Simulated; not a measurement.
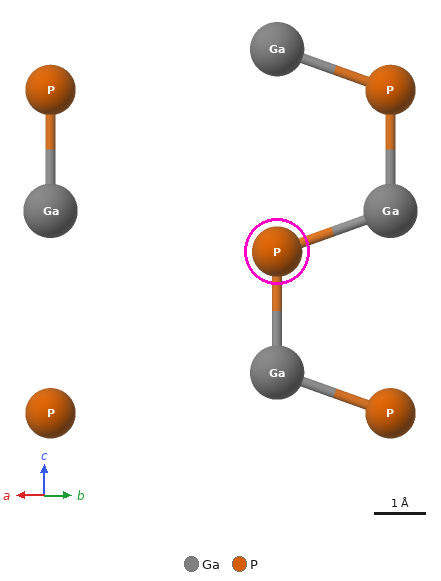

Perfect GaP. Style: ball-and-stick. Shown: the atoms within 6.0 Å of one point, in a slice 3.4 Å thick across the line of sight, along [110].

Theory: DFT PBE, scalar-relativistic, plane waves, PAW. Settings: plane-wave cutoff 420 eV; k-point mesh 2 × 2 × 2; occupations gaussian; smearing width 0.01 eV; mesh shifted by (0.5, 0.5, 0.5); no spin polarisation. The cell is small and the k-mesh coarse, so the numbers are rough. The axes drawn are those of the host's conventional cell.

A phosphorus atom is replaced by arsenic at the ringed place, in charge state 0. The supercell has 48 sites, and the atoms are relaxed at the host's cell.

Question: How do the neighbours respond?

Answer: In the host the P atom has 4 Ga at 2.38 to 2.39 Å; the As atom ends with 4 Ga at 2.45 to 2.46 Å. Of the host's atoms, a gallium atom moves furthest from its site, by 0.07 Å. Relaxing the atoms from the host's sites lowers the energy by 0.09 eV. At a tolerance of 0.02 Å the relaxed supercell has space group R3.

The relaxed defect, seen from the same direction:

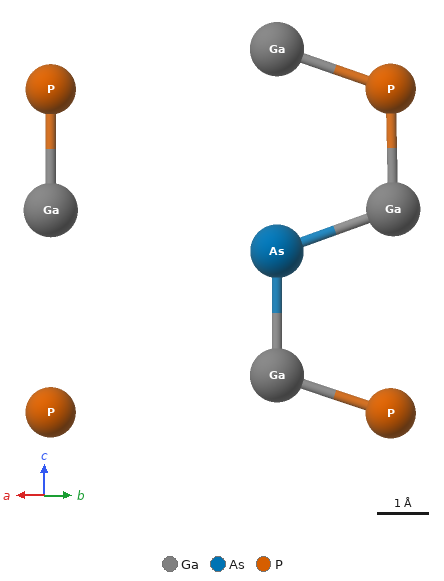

Wall times with 48 atoms in the input, where recorded: PBE single point, 14 s on 4 threads of Intel Xeon 6975P-C (Granite Rapids); PBE relaxation, 3 min on 4 threads of Arm Neoverse N1. The times give a sense of scale, and aren't a controlled comparison. The machines were shared with other jobs. The program was a development build.
